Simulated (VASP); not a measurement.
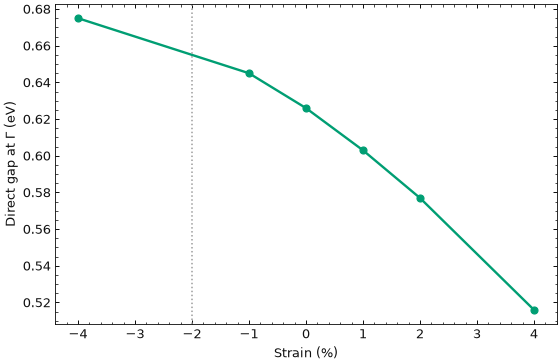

Direct gap at Γ. One run is left out (dotted line).

System: WO$_{3}$, space group P4/nmm (No. 129), 8 atoms in the cell; unstrained, a = 5.303 Å, c = 3.935 Å (tetragonal axes). The cell is strained along x by the value listed, with the other lengths fixed. The atoms keep their fractional positions. Method: PBE, VASP PAW PBE potentials, release 64 (W_sv, O), no spin polarisation, no spin-orbit coupling, 4×4×5 k mesh, 520 eV cutoff (VASP 6.6.1).

```
strain  Γ (eV)  gap on the mesh (eV)
  −4 %    0.68                  0.67
  −1 %    0.65                  0.64
   0 %    0.63                  0.62
  +1 %    0.60                  0.60
  +2 %    0.58                  0.57
  +4 %    0.52                  0.51
```

Q: Estimate the values at −2 %.

A: A fit through the other points gives 0.66 eV at Γ (a parabola). The run itself gives 0.66 eV, within 0.01 eV of the estimate.

The cell was measured hot, at 1200 K. Spin-orbit coupling is left out, which matters for W. LDA, GGA and most meta-GGA functionals understate gaps. A mesh with an odd division misses points of the zone boundary, where a smaller gap can lie.

Timing: 7 timed runs behind this (PBE single point; inputs of 8 atoms) took 59 s to 1.7 min of wall time each (median 91 s), on one MPI rank of Intel Xeon Platinum 8259CL (Skylake/Cascade Lake). Launch command: `mpirun -np 1 vasp_std > vasp.out`. The hosts were shared, so the times are rough.
